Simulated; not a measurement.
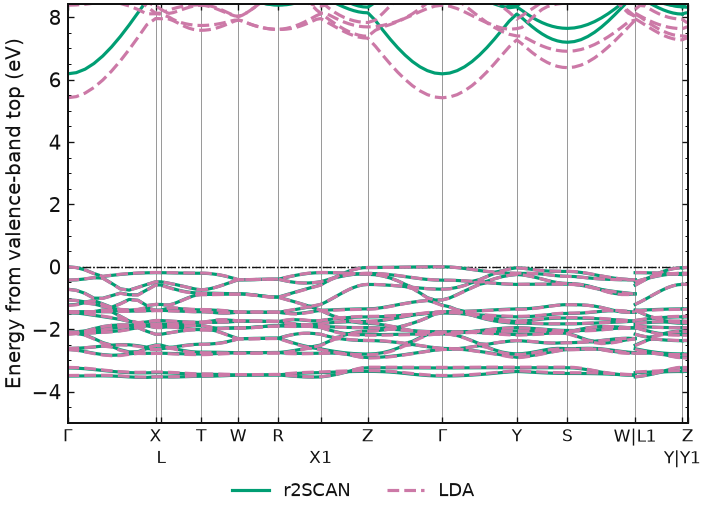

Band structures of SiO₂, space group Imma, 12 atoms in the primitive cell (a = 7.03 Å, b = 7.03 Å, c = 7.03 Å, α = 136.18°, β = 94.40°, γ = 101.64°), by two methods on the same cell. Each is counted from its own valence-band top.

What changes from one method to the other?

r2SCAN gives a gap of 6.19 eV along the path and LDA gives a gap of 5.42 eV along the path. Over the top 3 filled bands the two differ by under 0.01 eV on average.

Settings. r2SCAN: built-in PAW, no spin polarisation, no spin-orbit coupling, 6×6×6 k mesh, 500 eV cutoff, Fermi-Dirac smearing of 0.05 eV. LDA: built-in PAW, no spin polarisation, no spin-orbit coupling, 6×6×6 k mesh, 420 eV cutoff, Fermi-Dirac smearing of 0.05 eV.

In reduced coordinates of the cell that was run, X is (0.325, −0.325, −0.325), L is (0.292, −0.359, −0.292), T is (0, −0.5, 0), W is (−0.25, −0.25, −0.25), R is (0, 0, −0.5), X1 is (−0.325, 0.325, −0.675), Z is (−0.5, 0.5, −0.5), Y is (−0.466, −0.466, 0.466), S is (−0.5, 0, 0), L1 is (−0.292, −0.641, 0.292) and Y1 is (−0.534, 0.466, −0.466). Bands are joined in order of energy. The PAW data sets were made with another functional. LDA, GGA and most meta-GGA functionals understate gaps. The usual form of SiO2 is α-quartz.

Wall-clock times with 12 atoms in the input: LDA band structure, 34 s on 4 threads of Arm Neoverse V2; r2SCAN band structure, 44 s on 4 threads of Arm Neoverse V1. Launch command: `dft run input.yaml --threads 4 --pin off --max-ram 11264MiB --backend cpu --events-out ev --progress --plain --runs-dir out`. This isn't a like-for-like benchmark. The hosts were shared with other jobs. The program was a development build.
